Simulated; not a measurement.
System: C, space group P6_3/mmc (No. 194).

Input file:
```
crystal:
  lattice:
    - [2.4983804187, 0.0, 0.0]
    - [-1.2491902093, 2.1636609109, 0.0]
    - [0.0, 0.0, 4.1588545549]
  atoms:
    - { symbol: C, position: [0.3333333333, 0.6666666667, 0.0627928619] }
    - { symbol: C, position: [0.6666666667, 0.3333333333, 0.5627928619] }
    - { symbol: C, position: [0.3333333333, 0.6666666667, 0.4372071381] }
    - { symbol: C, position: [0.6666666667, 0.3333333333, 0.9372071381] }
basis:
  ecutwfc: 420
kpoints:
  mp_grid: { grid: [12, 12, 6] }
hamiltonian:
  xc: pbe
scf:
  occupations: { method: fixed }
output:
  eigenvalues: true
phonons:
  method: dfpt
  dielectric: true
  rigid_motions: translations
  eigenvectors: true
```

Launched with:
```bash
dft run input.yaml --threads 1 --pin off --max-ram 3072MiB --backend cpu --events-out ev --progress --plain --runs-dir out
```

How it was computed, with an electronic-structure code: harmonic phonon frequencies at the zone centre with atoms at rest in the given cell, without the long-range term of polar modes, the three translations left out, imaginary frequencies are negative; plane waves with PAW datasets, Γ-centred k mesh. Level: PBE, no spin polarisation.

wave cutoff 420 eV; k mesh 12×12×6; occupations fixed; pressure 7 GPa; phonon method linear response.

What does the calculation give for the zone-centre optical phonon frequencies (the three acoustic modes are left out)?

No frequency is imaginary, so the structure is stable to these displacements (zone-boundary modes weren't tested here). The highest mode lies at 1314.6 cm⁻¹. The optical modes lie at 528.5 (×2), 1065.1, 1201.7 (×2), 1249.2, 1285.5, 1314.6 (×2) cm⁻¹.

```csv
frequency (cm⁻¹)
528.5
528.5
1065.1
1201.7
1201.7
1249.2
1285.5
1314.6
1314.6
```

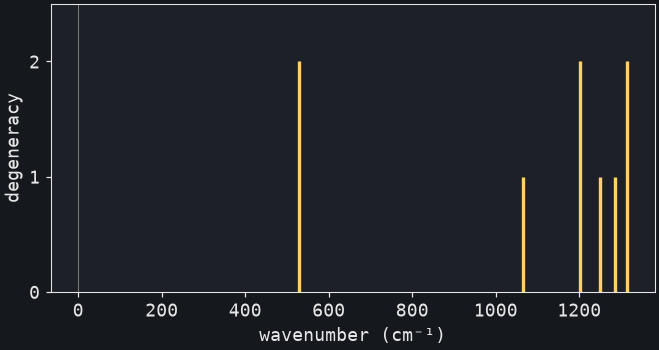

Keep in mind: response not fully shown to be converged on the k mesh.

Cost: the PBE phonon run behind this took 22 s on one thread of AMD EPYC 9R45 (Zen 5), with a peak memory of 0.65 GiB. The host was shared, and the program was a development build.
